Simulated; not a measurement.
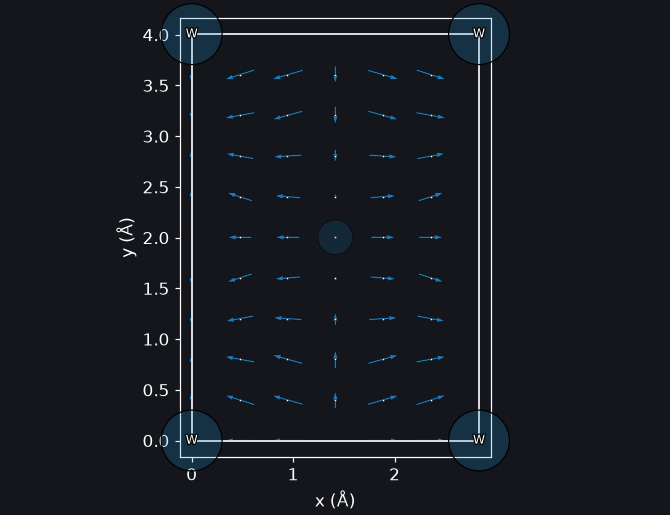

CO on a W(110) slab cut from the Fm-3m phase, its upper half relaxed before the scan (16 atoms of substrate and one adsorbate in a 2 × 2 cell). 
- CO (O end down) is moved over the surface cell at a fixed height above a rigid substrate; the origin of the map has the adsorbate above W13; the height is held at 3.10 Å.
- Places are given modulo a cell vector. The map is drawn in real space over the plane of the surface.
- The grid has 6 × 10 points; 24 points were computed and 36 follow by symmetry.
- Places are given in fractions of the 1 × 1 surface cell.
- At a fixed height the lowest place need not be the adsorption site. The runs have no spin polarisation; a magnetic state may lie lower.
- These are results of DFT PBE+D3(BJ), scalar-relativistic, plane waves, PAW, not measurements. Settings: cutoff 420 eV, k-mesh 5×4×1, gaussian smearing 0.1 eV, no spin polarisation.

Drawn: dots at the grid points, arrows along the force (downhill), their lengths compressed, labelled circles for the atoms of the top layer and small ones for the second layer, the outline of one cell of the plane.

Question: The arrows alone are given. Where are the wells?

Answer: The arrows converge at about (0.00, 0.23) of the cell vectors; about (0.00, 0.76) of the cell vectors (read from the interpolated surface).

The energy map of the same scan:

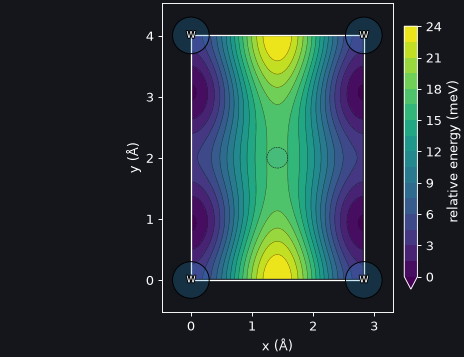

Energies are in meV, from the lowest grid point; between grid points the surface is interpolated.

PAW datasets: the set soft_1.

Timing: the run behind this (18 atoms in its input) took 13 min on 4 threads of Intel Xeon 6975P-C (Granite Rapids). Command: `dft run input.yaml --threads 4 --pin off --max-ram 12288MiB --backend cpu --events-out ev --progress --plain --runs-dir out`. The host was shared, and the program was a development build.
